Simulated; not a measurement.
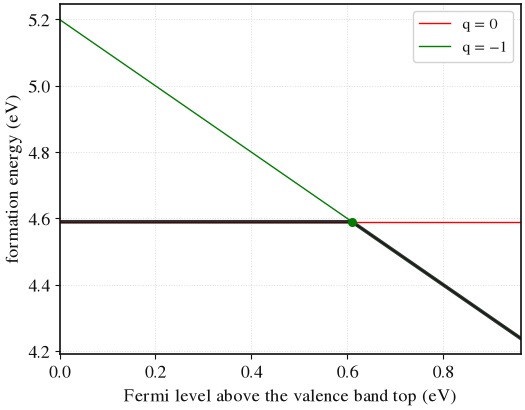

The plot gives the computed formation energy of each charge state against the Fermi level for Hg on In in In₂O₃. The thick line follows the lowest charge state; the axis spans the host's computed gap.

Structure:
```
CELL_PARAMETERS angstrom
2.78760 1.60940 4.91900
-2.78760 1.60940 4.91900
0.00000 -3.21890 4.91900
ATOMIC_POSITIONS crystal
In 0.64280 0.64280 0.64280
In 0.85720 0.85720 0.85720
In 0.35720 0.35720 0.35720
In 0.14280 0.14280 0.14280
O 0.04660 0.75000 0.45340
O 0.75000 0.45340 0.04660
O 0.45340 0.04660 0.75000
O 0.95340 0.25000 0.54660
O 0.54660 0.95340 0.25000
O 0.25000 0.54660 0.95340
```

Method: plane-wave DFT with PAW datasets, no spin-orbit coupling: charge states of a defect in a supercell, each relaxed, energies with the Fermi level at the host's valence band top, point-charge and alignment terms added, levels over that top; states with a carrier in a band of the host get no energy and no level, and a charge is named only where none of them lies lower; host gap over the whole zone. Level: PBE.

host atoms in supercell 40; wave cutoff 420 eV; k mesh 2×2×2; k shift (0.5, 0.5, 0.5) (mesh steps); xc grid 2; gaussian smearing 0.02 eV; start displacement 0 Å; electrons started on no chosen atoms; host gap 0.962 eV.

**Where do the charge transition levels lie?**

The stable charge changes at 0.61 eV (0/−1) above the valence band top.

**Which charge is stable in p-type, intrinsic and n-type conditions?**

Of the charges run, the lowest is 0 at the valence band top, 0 at mid-gap and −1 at the conduction band bottom, 0.96 eV higher.

**What is the formation energy at mid-gap?**

With the Fermi level at mid-gap the formation energy is 4.6 eV against the elements' standard states.

Note: no random start, atoms held to the supercell's symmetry; potential alignment in doubt; small supercell.

Wall times with 40 atoms in the input: PBE single point, 3.2 s; PBE relaxation (2 runs), 40 to 74 s each. They ran on 8 threads of Arm Neoverse V2. Launch command: `dft run input.yaml --threads 8 --pin off --max-ram 16384MiB --backend cpu --events-out ev --progress --plain --runs-dir out`. The times give a sense of scale, and aren't a controlled comparison. The machines were shared with other jobs. The program was a development build.
